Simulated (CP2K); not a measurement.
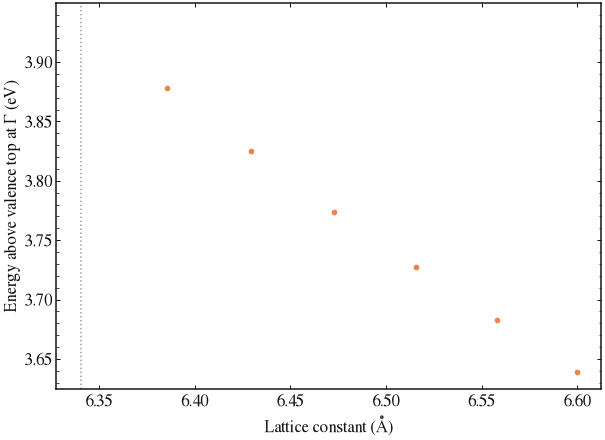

Lowest conduction level at Γ, counted from the valence-band top at Γ. One run is left out (dotted line).

System: rocksalt NaI, space group Fm-3m (No. 225), 2 atoms in the primitive cell. The cell is scaled uniformly. Level of theory: PBE, POTENTIAL_UZH I GTH-PBE-q7, Na GTH-PBE-q1; TZVP-MOLOPT-PBE-GTH basis, no spin polarisation, no spin-orbit coupling, 7×7×7 k mesh; code CP2K 2026.2.

```
       cell  Γ (eV)
a = 6.385 Å    3.88
a = 6.429 Å    3.82
a = 6.473 Å    3.77
a = 6.516 Å    3.73
a = 6.558 Å    3.68
a = 6.600 Å    3.64
```

> Estimate the values at a = 6.341 Å.

A fit through the other points against the logarithm of the volume gives 3.93 eV at Γ (a straight line). The run itself gives 3.94 eV, within 0.01 eV of the estimate.

The basis of atomic orbitals isn't converged, which shifts gaps and empty levels. Spin-orbit coupling is left out, which matters for I. LDA, GGA and most meta-GGA functionals understate gaps.

Time and hardware: 7 timed runs behind this (inputs of 2 atoms) took 19 to 23 s of wall time each (median 20 s), on one thread of Arm Neoverse V2. Launch command of the longest: `OMP_NUM_THREADS=1 cp2k.psmp -i nai_eos.inp -o nai_eos.out`. The hosts were shared, so the times are rough.
